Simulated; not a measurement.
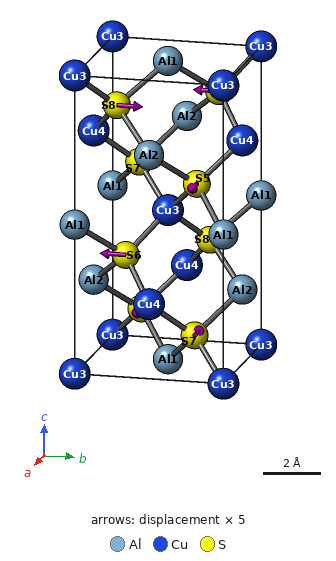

This is a relaxation of solid AlCuS$_{2}$ (a generated structure, set up in I-42d) (coarse preliminary run). The starting structure is drawn; purple arrows show the displacements (the part carried along by the change of the cell is left out), magnified 5 times.

A ball-and-stick model of the conventional cell (2 times the calculation's cell), seen slightly off an axis. Lengths and directions refer to the drawn axes.

Case: In → Al on all its sites, cell and atoms relaxed.

The calculation used DFT PBE, scalar-relativistic, plane waves, PAW. (plane-wave cutoff 420 eV; k-point mesh 6 × 6 × 6; occupations gaussian; smearing width 0.1 eV; no spin polarisation; cell and atoms relaxed; force threshold 0.05 eV/Å; at most 60 steps)

> Which element moves most?

Sulfur: up to 0.19 Å, against 0.00 Å for copper.

> What did the optimiser do to the structure, and how much energy did it gain?

Over 3 accepted moves (4 points after the start) the energy falls by 0.956 eV per cell of the calculation. The largest force component goes from 1.9 to 0.0059 eV/Å. Pressure: −4.74 GPa at the start and −0.12 GPa at the end. The SCF was repeated once at an unchanged geometry on a basis and grid sized afresh for the cell, which shifted the energy by 2.2 meV per cell of the calculation at most. The largest moves relative to the cell, 0.19 Å, are those of S5, S6, S7 and S8. S6 goes along −b. Cu and Al stay in place. The drawn cell changes as follows: a = b 5.416 → 5.331 Å (−1.6 %), c 10.911 → 10.586 Å (−3.0 %); the volume changes by −6.0 %. Some distances before and after: Al1–S5 2.448 → 2.284 Å, Cu3–S5 2.261 → 2.322 Å. Bond angles that change, for instance: Cu3–S5–Cu4 116.4° → 107.9°, Al1–S5–Al2 103.5° → 110.6°, S5–Cu4–S7 105.8° → 110.5°. The space group stays I-42d (No. 122).

The PBE cell relaxation behind this (8 atoms in its input) took 77 s of wall time on 2 threads of Intel Xeon Platinum 8259CL (Skylake/Cascade Lake), with a peak memory of 0.57 GiB. Command: `dft run input.yaml --threads 2 --pin off --max-ram 5120MiB --backend cpu --events-out ev --progress --plain --runs-dir out`. The host was shared, and the program was a development build.
